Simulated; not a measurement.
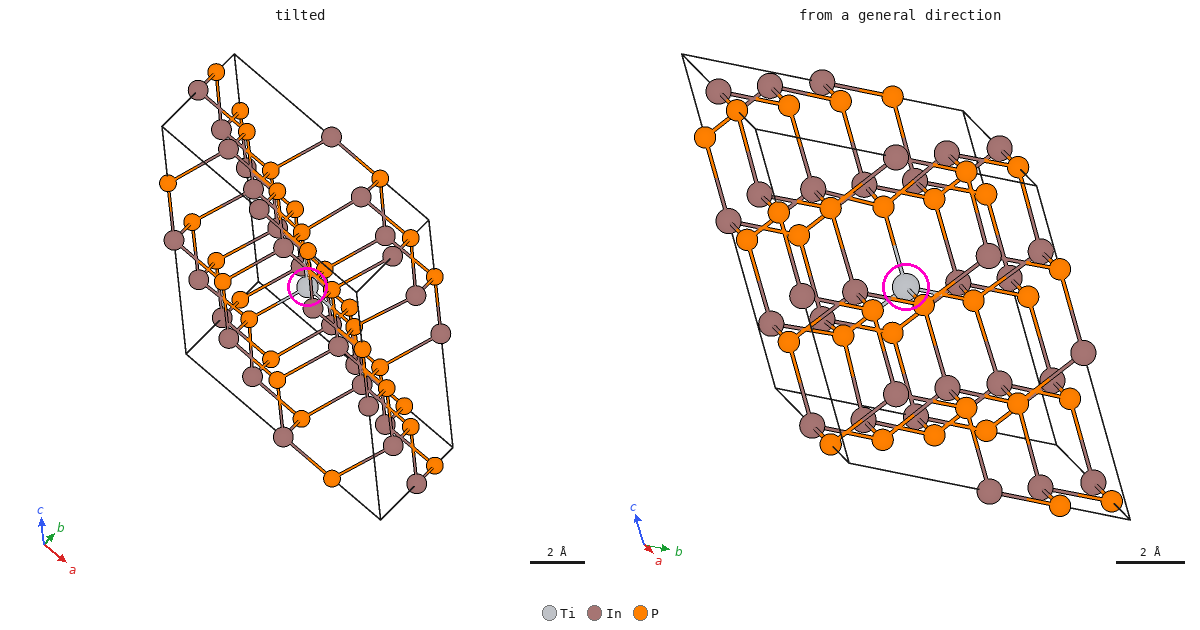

Structure drawing (ball-and-stick), viewed slightly off an axis and from a general direction. One supercell is outlined, and atoms on its boundary appear in each equivalent place. The host is InP, in a cell of 32 sites, and the cell carries a charge of -1. A ring marks the defect's site.

### Where does the cell differ from the host, and how?

Titanium on an indium site (a substitutional impurity). It is bonded to four P in a tetrahedral arrangement at about 2.5 Å.

Computational set-up: DFT PBE, scalar-relativistic, plane waves, PAW, 420 eV cutoff, a 2×2×2 sampling of the Brillouin zone, Gaussian smearing of 0.02 eV, collinear spins.

### Does the defective cell carry a moment?

Yes, a net moment of 2.0 μB per cell in this solution.

The atoms were relaxed in the host's cell with DFT PBE, scalar-relativistic, plane waves, PAW.

The PBE relaxation behind this (32 atoms in its input) took 2.1 min on 4 threads of Arm Neoverse V1, with a peak memory of 3.2 GiB. The machine was shared, so the time is rough. The program was a development build.
